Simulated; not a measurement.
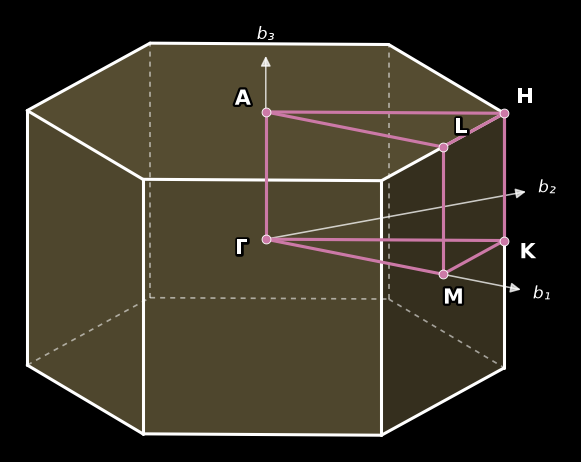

The first Brillouin zone and its special points. Crystal: Te₂Rh, the geometry relaxed at a target pressure of 5 GPa with DFT PBE+D3(BJ), scalar-relativistic, plane waves, PAW. All values are computed from the atomic coordinates in the standard setting (tolerance 0.002 Å).

Space group P-3m1, No. 164; a = 3.855 Å, b = 3.855 Å, c = 5.117 Å, α = 90.00°, β = 90.00°, γ = 120.00°.

Labels and path follow the convention of Hinuma et al. (2017), as computed by seekpath; the arrows show the directions of the reciprocal primitive vectors b₁, b₂, b₃, in which coordinates are given; lengths include the factor 2π.

**List the special points with their coordinates and distances from Γ.**

```tsv
point	k₁	k₂	k₃	length of k (1/Å)
Γ	0	0	0	0.000
A	0	0	1/2	0.614
K	1/3	1/3	0	1.087
H	1/3	1/3	1/2	1.248
M	1/2	0	0	0.941
L	1/2	0	1/2	1.124
```

**What is the zone's volume?**

(2π)³ over the primitive cell's volume of 65.86 Å³: 3.77 Å⁻³.

The run behind this (3 atoms in its input) took 65 s (wall time) on one thread (processor not recorded). The program was a development build.
